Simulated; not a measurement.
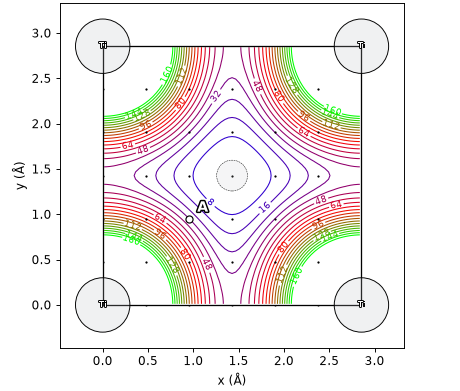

Cl on a Ti(100) slab cut from the Fm-3m phase, its upper half relaxed before the scan (12 atoms of substrate and one adsorbate in a 2 × 2 cell). Cl is moved over the surface cell at a fixed height above a rigid substrate; the origin of the map has the adsorbate above Ti9; the height is held at 2.20 Å. Places are given modulo a cell vector. The map is drawn in real space over the plane of the surface. Grid: 6 × 6 points; 10 points were computed and 26 follow by symmetry. Places are given in fractions of the 1 × 1 surface cell. Energies: meV, counted from the lowest grid point. The runs have no spin polarisation, so an open-shell adsorbate far from the surface lies too high. At a fixed height the lowest place need not be the adsorption site. Level of theory: DFT PBE+D3(BJ), scalar-relativistic, plane waves, PAW. Settings: cutoff 420 eV, k-mesh 5×5×1, gaussian smearing 0.1 eV, no spin polarisation.

In the figure: contour lines labelled in meV (none above 160), dots at the grid points, labelled circles for the atoms of the top layer and small ones for the second layer, the outline of one cell of the plane, the point A. Between grid points the surface is interpolated.

Which way does the force act at A, and how strong is it?

A, at (2/6, 2/6) of the cell vectors, is not a stationary point. The computed force is 0.12 eV/Å in the plane, pointing up and right in the picture (components 0.09 and 0.09 eV/Å).

PAW datasets: the set soft_1.

Time and hardware: the run behind this (13 atoms in its input) needed 15 min of wall time on 2 threads of Intel Xeon at 2.5 GHz (Skylake/Cascade Lake). The command was `dft run input.yaml --threads 2 --pin off --max-ram 6144MiB --backend cpu --events-out ev --progress --plain --runs-dir out`. The host was shared, so the time is rough. The program was a development build.
